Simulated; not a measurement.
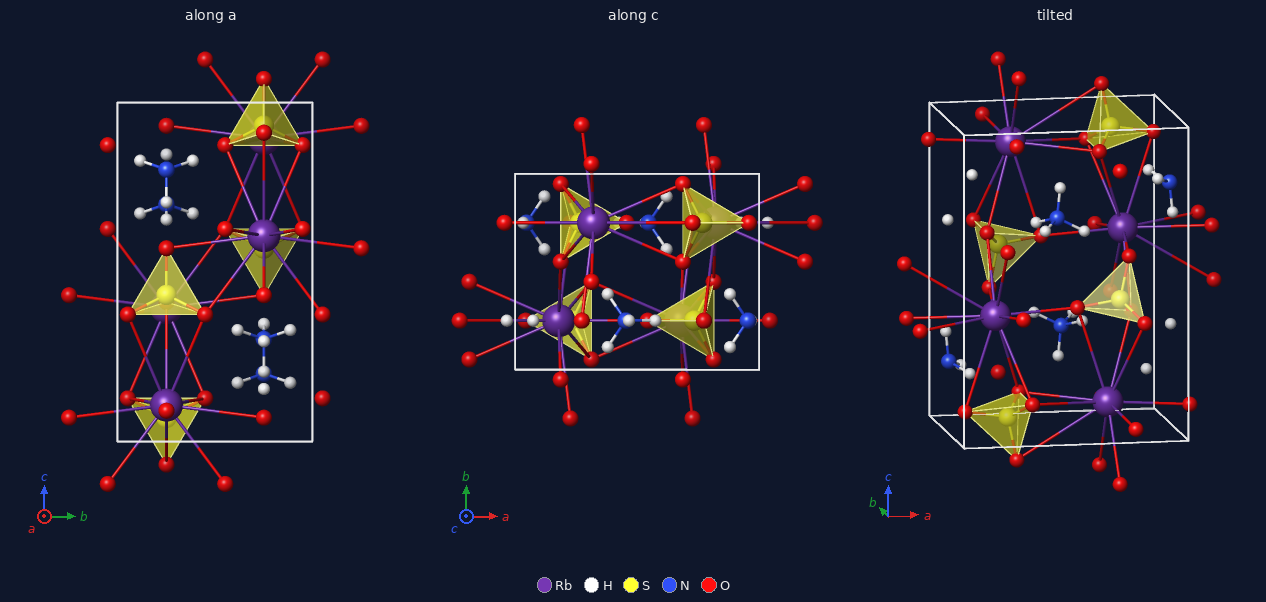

Polyhedral drawing of the structure, looking along the a axis, along the c axis and slightly off an axis. The conventional unit cell is drawn as a box. Some neighbours outside the box are added.

Describe this structure.

- It has the composition RbH4SNO4.
- The symmetry is that of Pnma (No. 62), on a primitive orthorhombic lattice.
- In the cell are 4 Rb, 16 H, 4 S, 4 N, 16 O, which makes 4 formula units.

The model was built from a structure listed in the Materials Project. Earlier steps of the study may have refined or changed the cell and positions. An electronic-structure calculation with the program was run on it.

At this level of theory the cell isn't at rest (compressed, at 5 GPa and force components up to 1.0 eV/Å), so its distances can differ from those at equilibrium, the more so the softer the solid.

Timing: the run behind this (44 atoms in its input) needed 90 s of wall time on one thread of Arm Neoverse V2. The host was shared, so the time is rough. The program was a development build.
